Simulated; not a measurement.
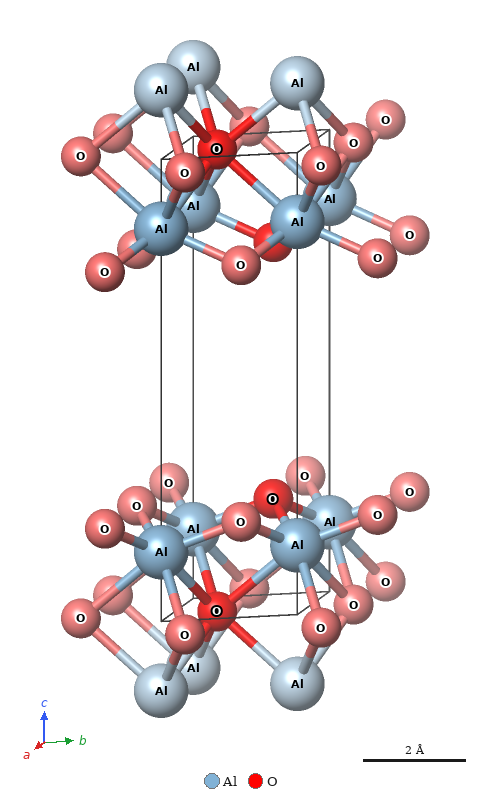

A ball-and-stick rendering, viewed slightly off an axis. The parallelepiped is the conventional unit cell. The first bonded neighbours in the surrounding cells are also shown, in fainter colours.

Al2O3, space group P-6m2 (No. 187), a = 2.80 Å, b = 2.80 Å, c = 9.20 Å, α = 90.00°, β = 90.00°, γ = 120.00°.

Run with an electronic-structure code, DFT PBEsol, scalar-relativistic, plane waves, PAW and these settings: plane-wave cutoff 420 eV, k-point mesh 9×9×4, Gaussian smearing of 0.05 eV, no spin polarisation.

Metal or not?

Answer. An insulator at this level, with a gap of 5.57 eV on the k-mesh (the true edges may lie between mesh points, so the gap can be somewhat smaller).

What is the computed pressure?

Answer. The computed pressure is 10.0 GPa (compressed: it would expand). The stress isn't hydrostatic: its largest component is 13.0 GPa in size.

It goes back to a structure listed in the Materials Project. The cell was then strained or its atoms displaced on purpose. It was run through an electronic-structure code as a DFT input.

At this level of theory the cell isn't at rest (compressed, at 10 GPa and forces up to 0.8 eV/Å), so its distances can differ from those at equilibrium, the more so the softer the solid.

The PBEsol single point behind this (5 atoms in its input) took 3.1 s (wall time) on one thread (processor not recorded). The program was a development build.
